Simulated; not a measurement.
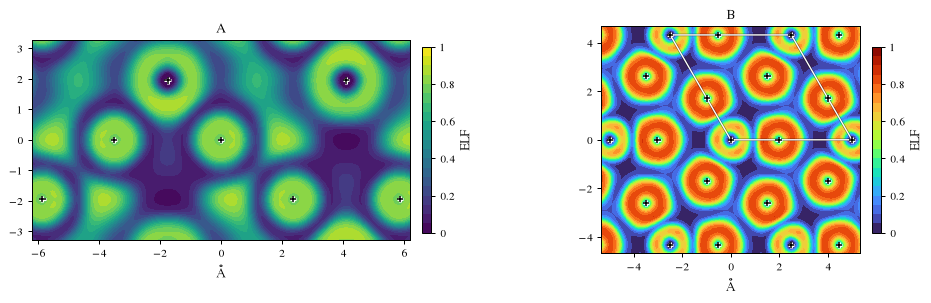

The electron localisation function of 2 systems, each on a plane through atoms (crosses mark nuclei in the plane).

The calculation used DFT r2SCAN, scalar-relativistic, plane waves, PAW.

System 1: TiO, the (001) plane of the conventional cell. Space group P-62m; a cell that goes back to a database of computed crystals (as listed there, or changed since), not necessarily the ambient phase; computed without spin polarisation.

System 2: Hf$_{2}$S, the (110) plane of the conventional cell. Space group P6₃/mmc; a cell that goes back to a database of computed crystals (as listed there, or changed since), not necessarily the ambient phase.

```
CELL_PARAMETERS angstrom
3.37427 0.00000 0.00000
-1.68714 2.92221 0.00000
0.00000 0.00000 11.71741
ATOMIC_POSITIONS crystal
Hf 0.66667 0.33333 0.89981
Hf 0.33333 0.66667 0.39981
Hf 0.66667 0.33333 0.60019
Hf 0.33333 0.66667 0.10019
S 0.00000 0.00000 0.75000
S 0.00000 0.00000 0.25000
```

### Match each panel to its system.

Panel A is system 2, Hf$_{2}$S: the plane holds Hf and S. Hf–S (2.62 Å): the ELF peaks at about 0.85 in the valence shell of S, 0.8 Å from its nucleus, and is about 0.30 at the midpoint: no localised pair shows between them. Panel B is system 1, TiO: the plane holds Ti and O. Ti–O (1.97 Å): the ELF peaks at about 0.85 in the valence shell of O, 0.6 Å from its nucleus, and is about 0.20 at the midpoint (no localised pair shows between them).

Of two timed runs behind this (r2SCAN single point; inputs of 6 atoms), the shorter took 43 s of wall time and the longer 2.1 min, on one thread of Intel Xeon Platinum 8488C (Sapphire Rapids) or Intel Xeon at 2.5 GHz (Skylake/Cascade Lake). Launch command: `dft run input.yaml --threads 1 --pin off --max-ram 2560MiB --backend cpu --events-out ev --progress --plain --runs-dir out`. The hosts were shared, and the program was a development build.
